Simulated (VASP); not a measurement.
## Geometry relaxation of LaCuSb2 (part 1 of 4)

The run: geometry relaxation of LaCuSb2 (P4/nmm, 8 atoms in the cell). Method and program: Kohn-Sham DFT of a periodic cell, PBE with D3(BJ), VASP PAW PBE potentials, recommended, no spin polarisation (VASP 6.6.1).

The structure derives from a Materials Project entry.

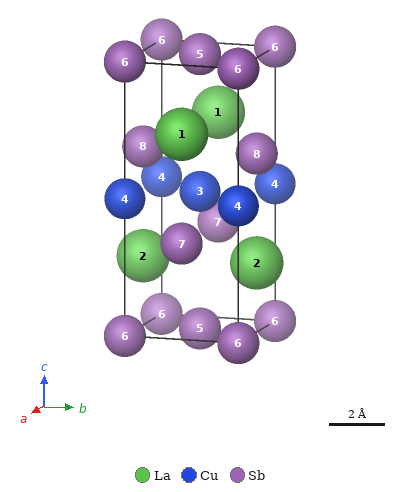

*The input geometry (spheres-only view of the cell of the calculation, seen slightly off an axis; atoms are numbered from 1 in the order of the input).*

### Key numbers

```json
{"quantity": "outcome", "value": "converged"}
{"quantity": "space group (tolerance 0.01 Å)", "value": "P4/nmm (129)"}
{"quantity": "electrons treated", "value": "64"}
{"quantity": "free energy", "value": "−43.7243 eV"}
{"quantity": "dispersion energy", "value": "−4.1550 eV"}
{"quantity": "Fermi energy", "value": "8.677 eV"}
{"quantity": "gap on the k-point mesh", "value": "none (metallic)"}
{"quantity": "pressure", "value": "0.01 GPa"}
{"quantity": "final volume", "value": "192.04 Å³"}
{"quantity": "largest force (length of the vector) at the end", "value": "0.004 eV/Å"}
{"quantity": "final cell", "value": "a = 4.343 Å, b = 4.343 Å, c = 10.182 Å, α = 90.00°, β = 90.00°, γ = 90.00°"}
{"quantity": "hardware", "value": "2 threads of Intel Xeon @ 2.50GHz (Skylake/Cascade Lake), 96 GiB of memory available, shared host"}
{"quantity": "wall time", "value": "22 min (CPU time 43 min)"}
{"quantity": "peak memory", "value": "0.65 GiB"}
```

### INCAR
```
PREC = Accurate
ENCUT = 600
EDIFF = 1E-7
ISMEAR = 1
SIGMA = 0.1
LREAL = False
LASPH = True
NELM = 80
ALGO = Normal
ISIF = 3
LWAVE = False
LCHARG = False
GGA = PE
IVDW = 12
IBRION = 2
NSW = 90
EDIFFG = -0.005
KPAR = 2
```

### KPOINTS
```
Automatic mesh
0
Gamma
  8 8 4
```

### POSCAR
```
LaCuSb2                                 
1.0
    4.3431086213      0.0000000000      0.0000000000
    0.0000000000      4.3431086213      0.0000000000
   -0.0000000000      0.0000000000     10.1827692424
  La              Cu              Sb            
     2     2     4
Direct
     0.0000000000000000    0.5000000000000000    0.7478737892877175
     0.5000000000000000    0.0000000000000000    0.2521262107122826
     0.5000000000000000    0.5000000000000000    0.5000000000000000
     0.0000000000000000    0.0000000000000000    0.5000000000000000
     0.5000000000000000    0.5000000000000000    0.0000000000000000
     0.0000000000000000    0.0000000000000000    0.0000000000000000
     0.0000000000000000    0.5000000000000000    0.3494530843333405
     0.5000000000000000    0.0000000000000000    0.6505469156666595
```

Launched with:
```bash
cat potpaw_PBE.64/La/POTCAR potpaw_PBE.64/Cu/POTCAR potpaw_PBE.64/Sb/POTCAR > POTCAR
mpirun -np 2 vasp_std > vasp.out
```

### OSZICAR
```
N       E                     dE             d eps       ncg     rms          rms(c)
DAV:   1     0.614264048942E+03    0.61426E+03   -0.25372E+04  3420   0.237E+03
DAV:   2     0.996274452928E+02   -0.51464E+03   -0.49431E+03  4292   0.419E+02
DAV:   3    -0.243398584579E+02   -0.12397E+03   -0.12028E+03  5550   0.232E+02
DAV:   4    -0.411109005717E+02   -0.16771E+02   -0.16092E+02  6226   0.864E+01
DAV:   5    -0.434337427679E+02   -0.23228E+01   -0.22532E+01  6512   0.295E+01    0.229E+01
DAV:   6    -0.461121102265E+02   -0.26784E+01   -0.25063E+02  5192   0.282E+02    0.199E+01
DAV:   7    -0.411755498733E+02    0.49366E+01   -0.10553E+02  5368   0.137E+02    0.866E+00
DAV:   8    -0.408293908735E+02    0.34616E+00   -0.10365E+01  6736   0.264E+01    0.677E+00
DAV:   9    -0.394509014711E+02    0.13785E+01   -0.54152E+00  5520   0.396E+01    0.342E+00
DAV:  10    -0.399655399321E+02   -0.51464E+00   -0.51404E+00  6816   0.287E+01    0.511E+00
DAV:  11    -0.395453356804E+02    0.42020E+00   -0.24373E+00  6272   0.281E+01    0.114E+00
DAV:  12    -0.395694517329E+02   -0.24116E-01   -0.32858E-01  5928   0.360E+00    0.442E-01
DAV:  13    -0.395711293539E+02   -0.16776E-02   -0.40616E-02  6330   0.239E+00    0.401E-01
DAV:  14    -0.395732105585E+02   -0.20812E-02   -0.54020E-02  6168   0.423E+00    0.330E-01
DAV:  15    -0.395718146214E+02    0.13959E-02   -0.71006E-03  6700   0.109E+00    0.286E-01
DAV:  16    -0.395712250208E+02    0.58960E-03   -0.74764E-04  6352   0.353E-01    0.221E-01
DAV:  17    -0.395702212104E+02    0.10038E-02   -0.19647E-03  6008   0.774E-01    0.110E-01
DAV:  18    -0.395700106076E+02    0.21060E-03   -0.15642E-03  6676   0.495E-01    0.203E-02
DAV:  19    -0.395700208627E+02   -0.10255E-04   -0.22062E-04  6794   0.107E-01    0.128E-02
DAV:  20    -0.395700213720E+02   -0.50927E-06   -0.14447E-05  6546   0.273E-02    0.722E-03
DAV:  21    -0.395700219306E+02   -0.55859E-06   -0.23994E-06  6636   0.963E-03    0.908E-03
DAV:  22    -0.395700208751E+02    0.10555E-05   -0.21758E-05  6384   0.853E-02    0.128E-02
DAV:  23    -0.395700183246E+02    0.25505E-05   -0.96080E-06  6134   0.583E-02    0.477E-03
DAV:  24    -0.395700182767E+02    0.47900E-07   -0.28393E-06  5688   0.204E-02    0.363E-03
DAV:  25    -0.395700182829E+02   -0.61291E-08   -0.25585E-07  3184   0.411E-03
   1 F= -.43724245E+02 E0= -.43724760E+02  d E =-.437242E+02
       N       E                     dE             d eps       ncg     rms          rms(c)
DAV:   1    -0.395678214222E+02    0.21969E-02   -0.42717E-03  4042   0.998E-01    0.108E-01
DAV:   2    -0.395677378639E+02    0.83558E-04   -0.25285E-03  4912   0.119E+00    0.563E-02
DAV:   3    -0.395676424258E+02    0.95438E-04   -0.61110E-04  4712   0.605E-01    0.204E-02
DAV:   4    -0.395676412849E+02    0.11409E-05   -0.13526E-04  5408   0.103E-01    0.140E-02
DAV:   5    -0.395676368129E+02    0.44721E-05   -0.25403E-05  5820   0.929E-02    0.441E-03
DAV:   6    -0.395676374098E+02   -0.59690E-06   -0.53577E-06  6312   0.182E-02    0.167E-03
DAV:   7    -0.395676378266E+02   -0.41686E-06   -0.49508E-07  3970   0.747E-03    0.886E-04
DAV:   8    -0.395676379232E+02   -0.96575E-07   -0.11271E-07  2668   0.437E-03
   2 F= -.43724243E+02 E0= -.43724763E+02  d E =0.184774E-05
       N       E                     dE             d eps       ncg     rms          rms(c)
DAV:   1    -0.395689651248E+02   -0.13273E-02   -0.12172E-03  4026   0.530E-01    0.573E-02
DAV:   2    -0.395689404939E+02    0.24631E-04   -0.70741E-04  4880   0.627E-01    0.296E-02
DAV:   3    -0.395689137949E+02    0.26699E-04   -0.17086E-04  4624   0.321E-01    0.111E-02
DAV:   4    -0.395689124761E+02    0.13188E-05   -0.40407E-05  5384   0.554E-02    0.739E-03
DAV:   5    -0.395689109059E+02    0.15702E-05   -0.72466E-06  5780   0.486E-02    0.247E-03
DAV:   6    -0.395689105424E+02    0.36355E-06   -0.16578E-06  5768   0.103E-02    0.913E-04
DAV:   7    -0.395689103315E+02    0.21092E-06   -0.82879E-08  2740   0.423E-03    0.452E-04
DAV:   8    -0.395689102107E+02    0.12081E-06   -0.49938E-08  2454   0.254E-03    0.277E-04
DAV:   9    -0.395689102135E+02   -0.28886E-08   -0.20742E-08  2364   0.222E-03
   3 F= -.43724248E+02 E0= -.43724766E+02  d E =-.306364E-05
       N       E                     dE             d eps       ncg     rms          rms(c)
DAV:   1    -0.395690437250E+02   -0.13351E-03   -0.13004E-05  4074   0.559E-02    0.589E-03
DAV:   2    -0.395690433945E+02    0.33050E-06   -0.72894E-06  4296   0.638E-02    0.301E-03
DAV:   3    -0.395690431147E+02    0.27983E-06   -0.17868E-06  3752   0.331E-02    0.116E-03
DAV:   4    -0.395690430362E+02    0.78509E-07   -0.42387E-07  3800   0.611E-03
   4 F= -.43724248E+02 E0= -.43724765E+02  d E =-.318154E-05
       N       E                     dE             d eps       ncg     rms          rms(c)
DAV:   1    -0.395695400790E+02   -0.49696E-03   -0.17941E-04  4034   0.202E-01    0.223E-02
DAV:   2    -0.395695362620E+02    0.38171E-05   -0.10734E-04  4864   0.245E-01    0.115E-02
DAV:   3    -0.395695322206E+02    0.40414E-05   -0.26120E-05  4456   0.125E-01    0.427E-03
DAV:   4    -0.395695318432E+02    0.37736E-06   -0.59287E-06  5440   0.217E-02    0.289E-03
DAV:   5    -0.395695315660E+02    0.27722E-06   -0.10477E-06  4730   0.195E-02    0.889E-04
DAV:   6    -0.395695314091E+02    0.15687E-06   -0.18733E-07  2904   0.509E-03    0.347E-04
DAV:   7    -0.395695313374E+02    0.71757E-07   -0.14280E-07  2636   0.303E-03
   5 F= -.43724247E+02 E0= -.43724764E+02  d E =-.222944E-05
       N       E                     dE             d eps       ncg     rms          rms(c)
DAV:   1    -0.395693089956E+02    0.22241E-03   -0.37788E-05  4082   0.933E-02    0.102E-02
DAV:   2    -0.395693083712E+02    0.62433E-06   -0.23175E-05  4872   0.113E-01    0.541E-03
DAV:   3    -0.395693074960E+02    0.87522E-06   -0.55044E-06  3736   0.575E-02    0.193E-03
DAV:   4    -0.395693075790E+02   -0.82954E-07   -0.14260E-06  5232   0.108E-02    0.137E-03
DAV:   5    -0.395693075543E+02    0.24635E-07   -0.16540E-07  2866   0.906E-03
   6 F= -.43724248E+02 E0= -.43724765E+02  d E =-.266009E-05
       N       E                     dE             d eps       ncg     rms          rms(c)
DAV:   1    -0.395691757207E+02    0.13186E-03   -0.13882E-05  4012   0.553E-02    0.614E-03
DAV:   2    -0.395691755414E+02    0.17926E-06   -0.82214E-06  4496   0.661E-02    0.327E-03
DAV:   3    -0.395691752249E+02    0.31655E-06   -0.21361E-06  3936   0.358E-02    0.125E-03
DAV:   4    -0.395691752943E+02   -0.69413E-07   -0.53841E-07  4048   0.696E-03
   7 F= -.43724248E+02 E0= -.43724765E+02  d E =-.291702E-05
       N       E                     dE             d eps       ncg     rms          rms(c)
DAV:   1    -0.395691069293E+02    0.68296E-04   -0.32416E-06  4132   0.243E-02    0.331E-03
DAV:   2    -0.395691069319E+02   -0.26312E-08   -0.24609E-06  3920   0.368E-02    0.181E-03
DAV:   3    -0.395691068483E+02    0.83649E-07   -0.66160E-07  3682   0.205E-02
   8 F= -.43724248E+02 E0= -.43724765E+02  d E =-.294705E-05
       N       E                     dE             d eps       ncg     rms          rms(c)
DAV:   1    -0.395692260629E+02   -0.11913E-03   -0.90288E-05  5020   0.797E-02    0.561E-03
DAV:   2    -0.395692265304E+02   -0.46746E-06   -0.11237E-05  5290   0.583E-02    0.306E-03
DAV:   3    -0.395692264804E+02    0.49949E-07   -0.23886E-06  4296   0.313E-02    0.160E-03
DAV:   4    -0.395692264920E+02   -0.11641E-07   -0.40927E-07  3670   0.906E-03
   9 F= -.43724251E+02 E0= -.43724770E+02  d E =-.323922E-05
```

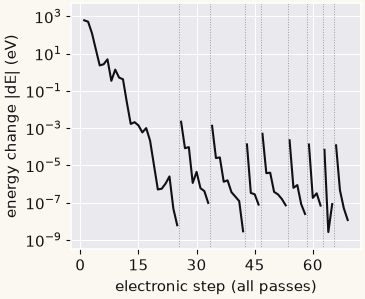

*Convergence of the self-consistent field: energy change |dE| against the electronic step. Each stretch between dotted lines is the SCF of one geometry step of a relaxation.*

The 9 ionic steps take 3 to 25 electronic steps each.

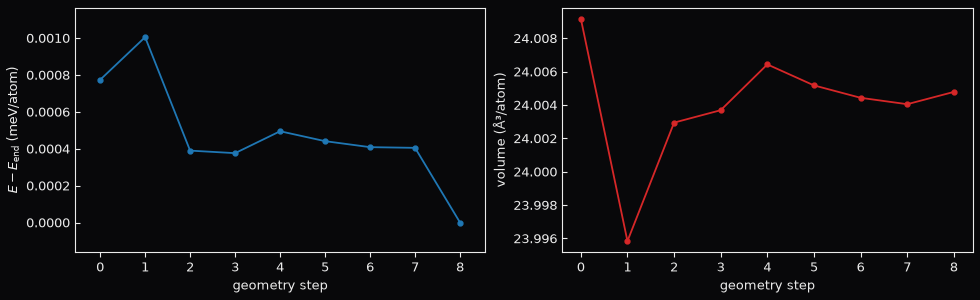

*Progress of the relaxation, step by step (steps are counted from 0).*

The energy falls by next to nothing (0.0 meV per atom) in 8 geometry steps. Largest force component: 0.0072 eV/Å at the start, 0.0038 eV/Å at the end. The atoms keep their places (all moves are under 0.005 Å). The cell stays as it was. The space group stays P4/nmm (No. 129). (Atoms are counted from 1 in the order of the input.)

### Parts of OUTCAR
```
PREC = Accurate
   ENCUT = 600
   EDIFF = 1E-7
   ISMEAR = 1
   LREAL = False
   LASPH = True
   NELM = 80
   ISIF = 3
   GGA = PE
   IVDW = 12
   IBRION = 2
   NSW = 90
   EDIFFG = -0.005
 IVDW          = 12
 VDW_S6        =  1.00000000  s6, scaling of the dipole-dipole dispersion
 VDW_S8        =  0.78750002  s8, scaling of the dipole-quadrupole dispersion
 VDW_A1        =  0.42890000  a1, scaling of the critical radii
 VDW_A2        =  4.44070005  a2, offset of the critical radii
 VDW_RADIUS    = 50.20216178  two-body interaction cutoff (in Angstroms)
 VDW_CNRADIUS  = 21.16708996  CN, coordination number cutoff (in Angstroms)

 ion  position               nearest neighbor table
   1  0.000  0.500  0.748-   8 3.23   8 3.23   8 3.23   8 3.23   6 3.36   5 3.36   5 3.36   6 3.36

   2  0.500  0.000  0.252-   7 3.23   7 3.23   7 3.23   7 3.23   6 3.36   6 3.36   5 3.36   5 3.36

   3  0.500  0.500  0.500-   7 2.66   8 2.66   8 2.66   7 2.66
   4  0.000  0.000  0.500-   7 2.66   8 2.66   7 2.66   8 2.66
   5  0.500  0.500  0.000-   6 3.07   6 3.07   6 3.07   6 3.07   2 3.36   1 3.36   1 3.36   2 3.36

   6  0.000  0.000  0.000-   5 3.07   5 3.07   5 3.07   5 3.07   2 3.36   2 3.36   1 3.36   1 3.36

   7  0.000  0.500  0.349-   3 2.66   4 2.66   4 2.66   3 2.66   2 3.23   2 3.23   2 3.23   2 3.23

   8  0.500  0.000  0.651-   3 2.66   4 2.66   3 2.66   4 2.66   1 3.23   1 3.23   1 3.23   1 3.23

  LATTYP: Found a simple tetragonal cell.
 ALAT       =     4.3431086213
 C/A-ratio  =     2.3445808361

  Lattice vectors:

 A1 = (   4.3431086213,   0.0000000000,   0.0000000000)
 A2 = (   0.0000000000,   4.3431086213,   0.0000000000)
 A3 = (   0.0000000000,   0.0000000000,  10.1827692424)

Analysis of symmetry for initial positions (statically):
=====================================================================
 Subroutine PRICEL returns:
 Original cell was already a primitive cell.

 Routine SETGRP: Setting up the symmetry group for a
 simple tetragonal supercell.

 Subroutine GETGRP returns: Found 16 space group operations
 (whereof  8 operations were pure point group operations)
 out of a pool of 16 trial point group operations.

The static configuration has the point symmetry D_2d.
 The point group associated with its full space group is D_4h.

Analysis of symmetry for dynamics (positions and initial velocities):
=====================================================================
 Subroutine PRICEL returns:
 Original cell was already a primitive cell.

 Routine SETGRP: Setting up the symmetry group for a
 simple tetragonal supercell.

 Subroutine GETGRP returns: Found 16 space group operations
 (whereof  8 operations were pure point group operations)
 out of a pool of 16 trial point group operations.

The dynamic configuration has the point symmetry D_2d.
 The point group associated with its full space group is D_4h.

 Subroutine INISYM returns: Found 16 space group operations
 (whereof  8 operations are pure point group operations),
 and found     1 'primitive' translations

----------------------------------------------------------------------------------------

                                     Primitive cell

  volume of cell :     192.0734

  direct lattice vectors                    reciprocal lattice vectors
     4.343108621  0.000000000  0.000000000     0.230249825  0.000000000  0.000000000
     0.000000000  4.343108621  0.000000000     0.000000000  0.230249825  0.000000000
     0.000000000  0.000000000 10.182769242     0.000000000  0.000000000  0.098205113

  length of vectors
     4.343108621  4.343108621 10.182769242     0.230249825  0.230249825  0.098205113

  position of ions in fractional coordinates (direct lattice)
     0.000000000  0.500000000  0.747873789
     0.500000000  0.000000000  0.252126211
     0.500000000  0.500000000  0.500000000
     0.000000000  0.000000000  0.500000000
     0.500000000  0.500000000  0.000000000
     0.000000000  0.000000000  0.000000000
     0.000000000  0.500000000  0.349453084
     0.500000000  0.000000000  0.650546916

  ion indices of the primitive-cell ions
   primitive index   ion index
                 1           1
                 2           2
                 3           3
                 4           4
                 5           5
                 6           6
                 7           7
                 8           8

----------------------------------------------------------------------------------------

 KPOINTS: Automatic mesh

Automatic generation of k-mesh.
 Grid dimensions read from file:
 generate k-points for:    8    8    4

 Generating k-lattice:

  Cartesian coordinates                     Fractional coordinates (reciprocal lattice)
     0.028781228  0.000000000  0.000000000     0.125000000  0.000000000  0.000000000
     0.000000000  0.028781228  0.000000000     0.000000000  0.125000000  0.000000000
     0.000000000  0.000000000  0.024551278     0.000000000  0.000000000  0.250000000

  Length of vectors
     0.028781228  0.028781228  0.024551278

  Shift w.r.t. Gamma in fractional coordinates (k-lattice)
     0.000000000  0.000000000  0.000000000

 Subroutine IBZKPT returns following result:
 ===========================================

 Found     45 irreducible k-points:

 Following reciprocal coordinates:
            Coordinates               Weight
  0.000000  0.000000  0.000000      1.000000
  0.125000  0.000000  0.000000      4.000000
  0.250000  0.000000  0.000000      4.000000
  0.375000  0.000000  0.000000      4.000000
  0.500000  0.000000  0.000000      2.000000
  0.125000  0.125000  0.000000      4.000000
  0.250000  0.125000  0.000000      8.000000
  0.375000  0.125000  0.000000      8.000000
  0.500000  0.125000  0.000000      4.000000
  0.250000  0.250000  0.000000      4.000000
  0.375000  0.250000  0.000000      8.000000
  0.500000  0.250000  0.000000      4.000000
  0.375000  0.375000  0.000000      4.000000
  0.500000  0.375000  0.000000      4.000000
  0.500000  0.500000  0.000000      1.000000
  0.000000  0.000000  0.250000      2.000000
  0.125000  0.000000  0.250000      8.000000
  0.250000  0.000000  0.250000      8.000000
  0.375000  0.000000  0.250000      8.000000
  0.500000  0.000000  0.250000      4.000000
  0.125000  0.125000  0.250000      8.000000
  0.250000  0.125000  0.250000     16.000000
  0.375000  0.125000  0.250000     16.000000
  0.500000  0.125000  0.250000      8.000000
 [... further k-points ...]
   k-points           NKPTS =     45   k-points in BZ     NKDIM =     45   number of bands    NBANDS=     38
   number of dos      NEDOS =    301   number of ions     NIONS =      8
   total plane-waves  NPLWV = 108864
   dimension x,y,z NGX =    36 NGY =   36 NGZ =   84
   dimension x,y,z NGXF=    72 NGYF=   72 NGZF=  168
   ions per type =               2   2   4
   NGX,Y,Z   is equivalent  to a cutoff of  13.78, 13.78, 13.71 a.u.
   NGXF,Y,Z  is equivalent  to a cutoff of  27.56, 27.56, 27.43 a.u.
 SYSTEM =  unknown system
   PREC   = accura    normal or accurate (medium, high low for compatibility)
   ISTART =      0    job   : 0-new  1-cont  2-samecut
   ICHARG =      2    charge: 1-file 2-atom 10-const
   ISPIN  =      1    spin polarized calculation?
   LNONCOLLINEAR =      F non collinear calculations
   LSORBIT =      F    spin-orbit coupling
   LASPH  =      T    aspherical Exc in radial PAW
   ENCUT  =  600.0 eV  44.10 Ry    6.64 a.u.   8.67  8.67 20.34*2*pi/ulx,y,z
   NELM   =     80;   NELMIN=  2; NELMDL= -5     # of ELM steps
   EDIFF  = 0.1E-06   stopping-criterion for ELM
   LREAL  =      F    real-space projection
   EDIFFG = -.5E-02   stopping-criterion for IOM
   NSW    =     90    number of steps for IOM
   IBRION =      2    ionic relax: 0-MD 1-quasi-New 2-CG
   NFREE  =      1    steps in history (QN), initial steepest desc. (CG)
   ISIF   =      3    stress and relaxation
   ISYM   =      2    0-nonsym 1-usesym 2-fastsym
   POTIM  = 0.5000    time-step for ionic-motion
   TEBEG  =    0.0;   TEEND  =   0.0 temperature during run
   PSTRESS=    0.0 pullay stress
   NELECT =      64.0000    total number of electrons
   NUPDOWN=      -1.0000    fix difference up-down
   EMIN   =  10.00;   EMAX   =-10.00  energy-range for DOS
   EFERMI =   0.00;   METHOD = LEGACY
   ISMEAR =     1;   SIGMA  =   0.10  broadening in eV -4-tet -1-fermi 0-gaus
   EFERMI_NEDOS =   21; number of points for ismear=-14 and -15
   IALGO  =     38    algorithm
   IMIX   =      4    mixing-type and parameters
     AMIX     =   0.40;   BMIX     =  1.00
     AMIX_MAG =   1.60;   BMIX_MAG =  1.00
  volume/ion in A,a.u.               =      24.01       162.02
  Fermi-wavevector in a.u.,A,eV,Ry     =   1.134956  2.144756 17.526009  1.288125
  Thomas-Fermi vector in A             =   2.271660
   LORBIT       =      0    0 simple, 1 ext, 2 COOP (PROOUT), +10 PAW based schemes
   GGA     = PE    functional components
   LHFCALC =     F    Hartree Fock is set to
   AEXX    =    0.0000 exact exchange contribution
   IVDW    =    12    specifies the selected vdW correction
   LEPSILON=     F    determine dielectric tensor
   LRPA    =     F    only Hartree local field effects (RPA)
 conjugate gradient relaxation of ions
 non-spin polarized calculation
 Methfessel and Paxton  Order N= 1 SIGMA  =   0.10
  energy-cutoff  :      600.00
```
